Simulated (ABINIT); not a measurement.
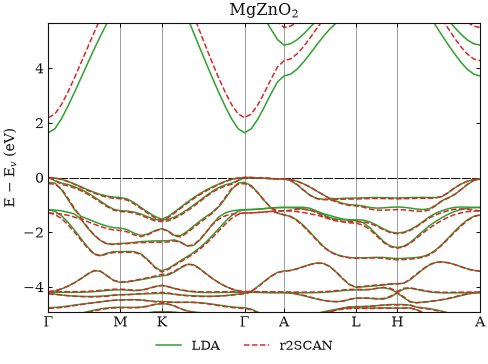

Band structures of MgZnO₂, space group P3m1, 4 atoms in the cell (a = 3.306 Å, c = 5.209 Å (hexagonal axes)), by two methods on the same cell. Each is counted from its own valence-band top.

Q: How do the methods compare?

A: LDA gives a gap of 1.64 eV along the path and r2SCAN gives a gap of 2.19 eV along the path. Over the top 3 filled bands the two differ by 0.04 eV on average.

Settings. LDA: JTH PAW LDA v2.0, no spin polarisation, no spin-orbit coupling, 9×9×5 k mesh, 626 eV cutoff, Fermi-Dirac smearing of 0.05 eV (ABINIT 10.8.3 (patched build)). r2SCAN: JTH PAW PBE v2.0, no spin polarisation, no spin-orbit coupling, 9×9×5 k mesh, 762 eV cutoff, Fermi-Dirac smearing of 0.05 eV (ABINIT).

Bands are joined in order of energy. The cell is at −10 GPa in LDA and −5 GPa in r2SCAN. LDA, GGA and most meta-GGA functionals understate gaps. The cell comes from a database of computed structures, and whether it is the stable form of this composition wasn't checked. r2SCAN: the PAW data sets were made with another functional.

Wall times with 4 atoms in the input: LDA band structure, 5.2 min; r2SCAN band structure, 18 min. They ran on one thread of Arm Neoverse V1. Launch command: `abinit run.abi > log 2>&1`. The times give a sense of scale, and aren't a controlled comparison. The hosts were shared with other jobs, which can slow a run.
